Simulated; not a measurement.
System: GaN, space group F-43m (No. 216).

Structure:
```xyz
2
Lattice="0.0000 2.2489 2.2489 2.2489 0.0000 2.2489 2.2489 2.2489 0.0000" Properties=species:S:1:pos:R:3 pbc="T T T"
Ga    0.0000    0.0000    0.0000
N     3.3734    3.3734    3.3734
```

Calculation: all atoms of one element of a crystal moved along a line, all else fixed, by plane-wave density functional theory with PAW datasets, free energies less that of the undisturbed cell, pressure positive in compression; scalar-relativistic. Level: r2SCAN, no spin polarisation.

```json
{"setting": "wave cutoff", "value": "500 eV"}
{"setting": "k mesh", "value": "10×10×10"}
{"setting": "occupations", "value": "Gaussian"}
{"setting": "smearing width", "value": "0.05 eV"}
{"setting": "k shift", "value": "(0, 0, 0) (mesh steps)"}
{"setting": "start", "value": "relaxed"}
{"setting": "moved element", "value": "N"}
{"setting": "direction", "value": "(0.5774, -0.5774, -0.5774) (Cartesian unit vector)"}
```

Predict the energy change, force along the direction (sum over moved atoms) and pressure against displacement. The displacement takes the values −0.1000, −0.0750, −0.0500, −0.0250, 0.0000, 0.0250, 0.0500, 0.0750, 0.0875, 0.1000 Å.

The energy rises on both sides of the starting structure, which is therefore the lowest of these points. The energy change is 0.0540 eV/cell at displacement −0.1000 Å and 0.0757 eV/cell at 0.1000 Å; the lowest computed point is at displacement 0.0000 Å (0.0000 eV/cell), in a single well. The force along the direction (sum over moved atoms) falls from 0.99 eV/Å at displacement −0.1000 Å to −1.64 eV/Å at 0.1000 Å, and changes sign near 0.000 Å. The pressure goes from 0.883 GPa at displacement −0.1000 Å to 1.240 GPa at 0.1000 Å, not monotonically, with a low of 0.001 GPa at 0.0000 Å.

| displacement (Å) | energy change (eV/cell) | force along the direction (sum over moved atoms) (eV/Å) | pressure (GPa) |
| --- | --- | --- | --- |
| −0.1000 | 0.0540 | 0.99 | 0.883 |
| −0.0750 | 0.0317 | 0.79 | 0.520 |
| −0.0500 | 0.0147 | 0.56 | 0.242 |
| −0.0250 | 0.0038 | 0.30 | 0.064 |
| 0.0000 | 0.0000 | 0.00 | 0.001 |
| 0.0250 | 0.0042 | −0.34 | 0.070 |
| 0.0500 | 0.0174 | −0.73 | 0.287 |
| 0.0750 | 0.0408 | −1.16 | 0.670 |
| 0.0875 | 0.0568 | −1.39 | 0.931 |
| 0.1000 | 0.0757 | −1.64 | 1.240 |

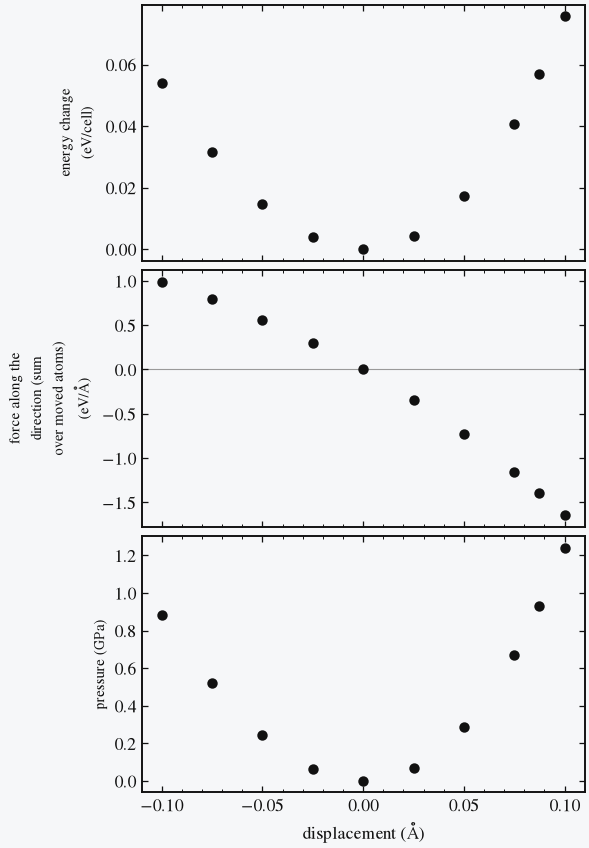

Time and hardware: 10 of the runs behind this (r2SCAN single point; inputs of 2 atoms) took 5.3 to 12 s of wall time each (median 9 s), on one thread of Intel Xeon Platinum 8259CL (Skylake/Cascade Lake). Launch command: `dft run input.yaml --threads 1 --pin off --max-ram 2560MiB --backend cpu --events-out ev --progress --plain --runs-dir out`. The hosts were shared with other jobs. The program was a development build.
